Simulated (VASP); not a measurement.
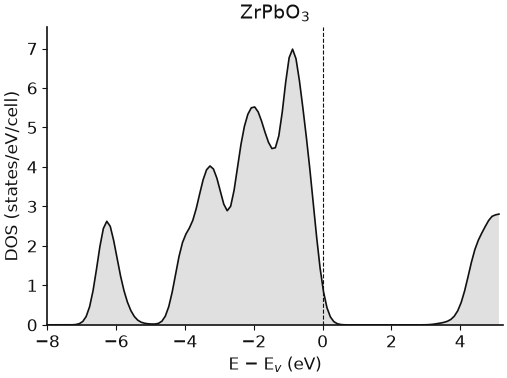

Density of states. Energies are counted from the top of the valence band. The DOS curve is built from the levels of the k mesh with Gaussians 0.55 eV wide, which also blur the band edges; ripples of that width can come from the mesh.

System: cubic perovskite-type ZrPbO3, space group Pm-3m (No. 221), 5 atoms in the cell.

```cif
data_structure
_symmetry_space_group_name_H-M 'Pm-3m'
_symmetry_Int_Tables_number 221
_cell_length_a 4.1419
_cell_length_b 4.1419
_cell_length_c 4.1419
_cell_angle_alpha 90.000
_cell_angle_beta 90.000
_cell_angle_gamma 90.000
_cell_volume 71.06
loop_
_atom_site_label
_atom_site_type_symbol
_atom_site_symmetry_multiplicity
_atom_site_Wyckoff_symbol
_atom_site_fract_x
_atom_site_fract_y
_atom_site_fract_z
_atom_site_occupancy
Zr1 Zr 1 a 0.00000 0.00000 0.00000 1
Pb1 Pb 1 b 0.50000 0.50000 0.50000 1
O1 O 3 d 0.50000 0.00000 0.00000 1
```

Computed with VASP 6.6.1: TB-mBJ, VASP PAW PBE potentials, release 64 (Zr_sv, Pb_d, O), no spin polarisation, no spin-orbit coupling, 6×6×6 k mesh, 520 eV cutoff.

Is there a gap at the Fermi level, and how wide?

Answer. There is a gap; over the k points computed it is 3.55 eV (direct to within 0.02 eV).

Where is the tallest peak of the filled states in the window?

Answer. Within the window shown, the tallest peak of the filled states lies 0.9 eV under the valence-band top, at about 7 states per eV and cell.

The PAW data sets were made with another functional. Spin-orbit coupling is left out, which matters for Pb. This is a model potential built to give gaps, with no total energy. ZrPbO3 is cubic only at high temperature; at room temperature it is distorted. The cell was derived from a database entry in an earlier step, so it needn't be the measured one.

Cost: the TB-mBJ band structure behind this (5 atoms in its input) needed 2.9 min on one MPI rank of Intel Xeon Platinum 8488C (Sapphire Rapids). The command was `mpirun -np 1 vasp_std > vasp.out`. The host was shared with other jobs, which can slow a run.
